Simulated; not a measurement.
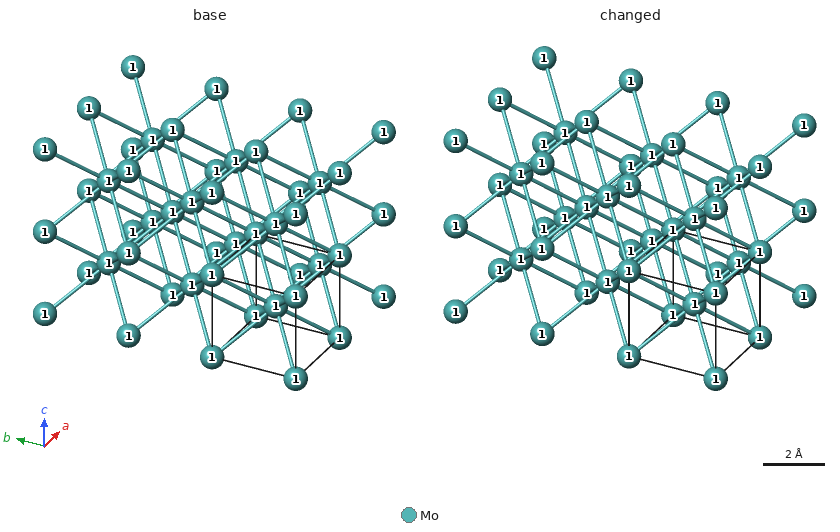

Left: a symmetric starting cell of Mo. Right: the same structure after one change, at the same scale. The picture is a ball-and-stick view of the conventional cell (2 times the calculation's cell), repeated 2 × 3 × 2 with one cell outlined, seen from a free direction. Lengths and directions refer to the drawn axes.

These are results of DFT PBEsol, scalar-relativistic, plane waves, PAW, not measurements. Settings: plane-wave cutoff 420 eV; k-point mesh 16 × 16 × 16; occupations gaussian; smearing width 0.1 eV; no spin polarisation.

Question: What distinguishes the right structure from the left one?

Answer: The cell is strained by +0.7 % along a and +3.7 % across it (volume +8.3 %), the atoms keeping their fractional coordinates. No relaxation follows. The starting cell wasn't computed here and needn't be at equilibrium, so the pressure needn't be due to the change alone.

Question: And its effect?

Answer: The pressure is −21.1 GPa (not all of it need come from the change, since the unchanged cell can be under pressure at this level too). The principal stresses (compression positive) are −15.8 GPa along a and −23.7 GPa across it. All forces vanish by symmetry. Among the bonded contacts that change: Mo–Mo 2.721 → 2.795 Å. The space group (tolerance 0.01 Å) goes from Im-3m (No. 229) to I4/mmm (No. 139).

Time and hardware: the PBEsol single point behind this needed 4.7 s of wall time on one thread (processor not recorded). Launch command: `dft run input.yaml --threads 1 --pin off --max-ram 1331MiB --backend cpu --events-out ev --progress --plain --runs-dir out`. The program was a development build.
